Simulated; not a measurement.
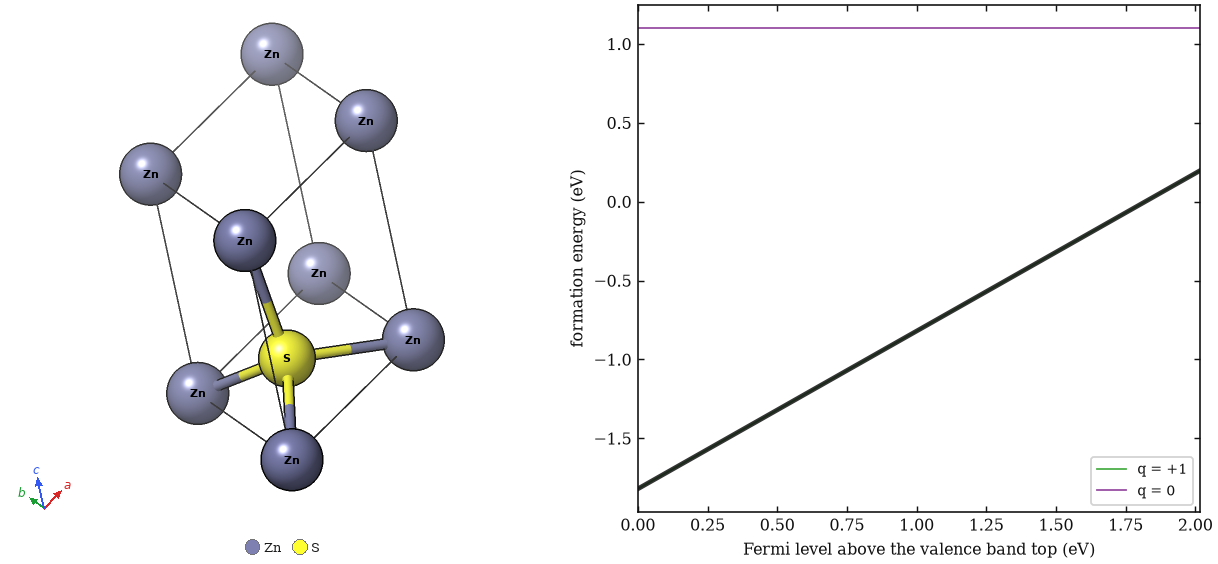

The figure shows the formation energy of each charge state against the Fermi level for interstitial (added Li) in ZnS. The thick line follows the lowest charge state; the axis spans the host's computed gap. The cell is drawn beside the plot.

Cell as given: a = 3.848 Å, b = 3.848 Å, c = 3.848 Å, α = 60.00°, β = 60.00°, γ = 60.00°; 2 atoms.

Calculation: charge states of a point defect in a periodic supercell, each relaxed, energies over the elements' standard states with the Fermi level at the host's valence band top, point-charge and potential alignment terms added, no band filling term, levels over that top; plane waves with PAW datasets; energies extrapolated to zero smearing. Level: PBE, allowed.

host atoms in supercell 32; wave cutoff 420 eV; k mesh 2×2×2; occupations Gaussian; smearing width 0.01 eV; k shift (0.5, 0.5, 0.5) (mesh steps); start displacement 0 Å; defect kind interstitial; added element Li; defect place (0.5, 0.5, 0.5) (fraction of the host cell vector); host gap 2.018 eV; static dielectric xx yy zz (9.37, 9.37, 9.37).

Where do the charge transition levels lie?

Of the charges run, +1 is the lowest at every Fermi level in the gap, so no transition level between them lies inside it.

Which charge is stable in p-type, intrinsic and n-type conditions?

Of the charges run, the lowest is +1 at the valence band top, +1 at mid-gap and +1 at the conduction band bottom, 2.02 eV higher.

What is the formation energy at mid-gap?

With the Fermi level at mid-gap the formation energy is −0.8 eV against the elements' standard states.

Keep in mind: charged cell in a neutralising background; coarse k mesh; fractional moment from partly filled bands; narrow smearing for a metal; small supercell; symmetry that the supercell leaves at the site kept.

Wall time of the runs: PBE single point (32 atoms), 16 s on 4 threads of Arm Neoverse V1; PBE relaxation (2 runs, 33 atoms), 22 to 93 s each on 4 threads of Arm Neoverse V2. Launch command: `dft run input.yaml --threads 4 --pin off --max-ram 6144MiB --backend cpu --events-out ev --progress --plain --runs-dir out`. The times give a sense of scale, and aren't a controlled comparison. The machines were shared, so the times are rough. The program was a development build.
